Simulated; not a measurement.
```
Tl As Pd
1.0
     4.03957    0.00000    0.00000
     0.00000    4.03957    0.00000
     0.00000    0.00000    7.10550
Tl As Pd
1 1 5
Direct
  0.50000 0.50000 0.00000
  0.00000 0.00000 0.50000
  0.00000 0.00000 0.00000
  0.00000 0.50000 0.29276
  0.50000 0.00000 0.29276
  0.00000 0.50000 0.70724
  0.50000 0.00000 0.70724
```

Space group P4/mmm; the calculation finds a residual pressure of about 3 GPa at this fixed cell. Spin-orbit coupling, left out here, splits and shifts the levels of such heavy elements, by tenths of an eV up to several eV. The cell comes from a database of computed structures, not from a measurement.

All numbers below come from DFT PBE, scalar-relativistic, plane waves, PAW.

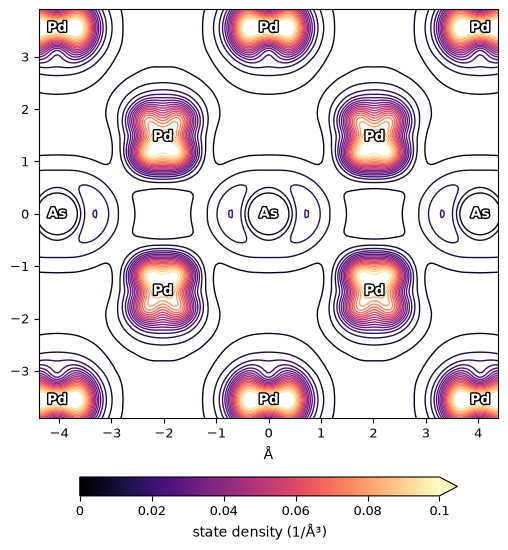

TlAsPd5. Density of the Kohn–Sham states from −0.25 to +0.25 eV about the Fermi level (the states at the Fermi level), scaled to one electron a cell: a map on the (010) plane of the conventional cell.

In a PAW calculation such maps are meaningful between the atoms, not at the nuclei.

What is the character of these states?

Löwdin projections on the PAW files' atomic orbitals give Pd 4d (55 %), As 4p (20 %) and Tl 6p (15 %).
In space (atomic cells sized by Bader volumes) the density divides as Pd about 80 %, As about 10 % and Tl about 10 %. The two measures disagree here: the projection uses a minimal set of atomic orbitals, while the spatial cells share out diffuse density by volume.

Run times: of two timed runs behind this (inputs of 7 atoms), the shorter took 37 s of wall time and the longer 61 s, on 2 threads of Arm Neoverse N1. Launch command: `dft run input.yaml --threads 2 --pin off --max-ram 4096MiB --backend cpu --events-out ev --progress --plain --runs-dir out`. The hosts were shared, and the program was a development build.
